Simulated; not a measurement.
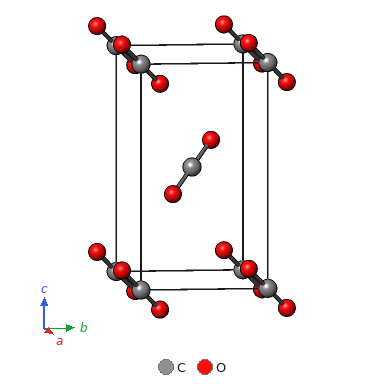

System: substitution (removed C, added Ti) in CO₂. The picture shows the cell.

Structure:
```yaml
crystal:
  lattice:
    - [2.79560, -2.51330, 0.00000]
    - [2.79560, 2.51330, 0.00000]
    - [0.00000, 0.00000, 6.74300]
  atoms:
    - { symbol: C, position: [0.00000, 0.00000, 0.00000] }
    - { symbol: C, position: [0.50000, 0.50000, 0.50000] }
    - { symbol: O, position: [0.81330, 0.18670, 0.89660] }
    - { symbol: O, position: [0.18670, 0.81330, 0.10340] }
    - { symbol: O, position: [0.68670, 0.31330, 0.39660] }
    - { symbol: O, position: [0.31330, 0.68670, 0.60340] }
```

Computed with an electronic-structure code: charge states of a point defect in a periodic supercell, each relaxed, energies over the elements' standard states with the Fermi level at the host's valence band top, point-charge and potential alignment terms added, no band filling term, levels over that top; plane waves with PAW datasets; energies extrapolated to zero smearing. Level: PBE with D3(BJ), allowed.

- host atoms in supercell: 48
- wave cutoff: 420 eV
- k mesh: 2×2×2
- occupations: Gaussian
- smearing width: 0.01 eV
- k shift: (0, 0, 0) (mesh steps)
- start displacement: 0 Å
- defect kind: substitution
- removed element: C
- added element: Ti
- defect place: (0, 0, 0) (fraction of the host cell vector)
- host gap: 6.533 eV
- static dielectric xx yy zz: (1.77, 2.3, 2.09)

What does the calculation give for the formation energy of each charge state against the Fermi level?

The stable charge changes at 1.76 eV (+1/0) and 3.85 eV (0/−1) above the valence band top. Of the charges run, the lowest is +1 at the valence band top, 0 at mid-gap and −1 at the conduction band bottom, 6.53 eV higher. With the Fermi level at mid-gap the formation energy is 1.1 eV against the elements' standard states.

```
charge  formation energy with the Fermi level at the valence band top (eV)
    +1                                                               -0.62
     0                                                                1.13
    -1                                                                4.97
```

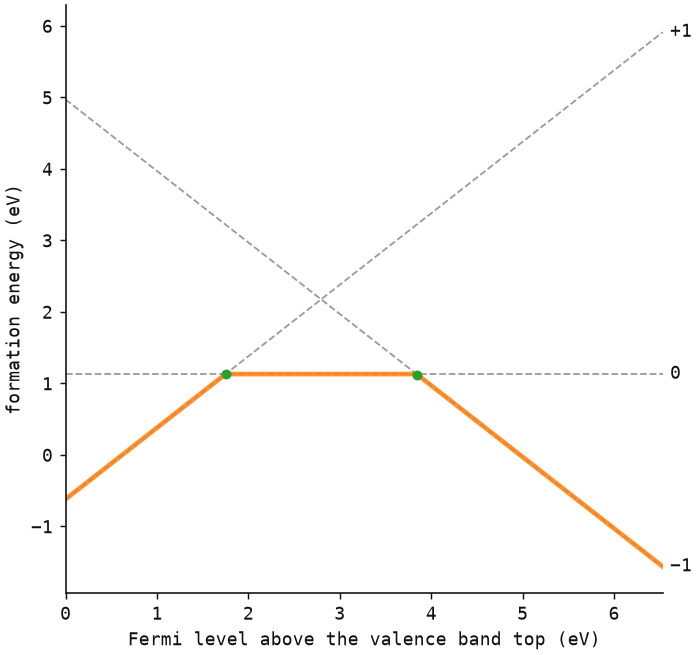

The thick line follows the lowest charge state; the axis spans the host's computed gap.

Limits of the calculation: a crossing between the sampled k points may be missed; atoms far too close; charged cell in a neutralising background; coarse k mesh; potential alignment in doubt; small supercell; starting moments lost; symmetry that the supercell leaves at the site kept.

Wall times with 48 atoms in the input: PBE+D3(BJ) single point, 5 s; PBE+D3(BJ) relaxation (3 runs), 2.7 to 7.7 min each. They ran on 4 threads of Intel Xeon 6975P-C (Granite Rapids). Launch command: `dft run input.yaml --threads 4 --pin off --max-ram 6144MiB --backend cpu --events-out ev --progress --plain --runs-dir out`. The times give a sense of scale, and aren't a controlled comparison. The machines were shared with other jobs. The program was a development build.
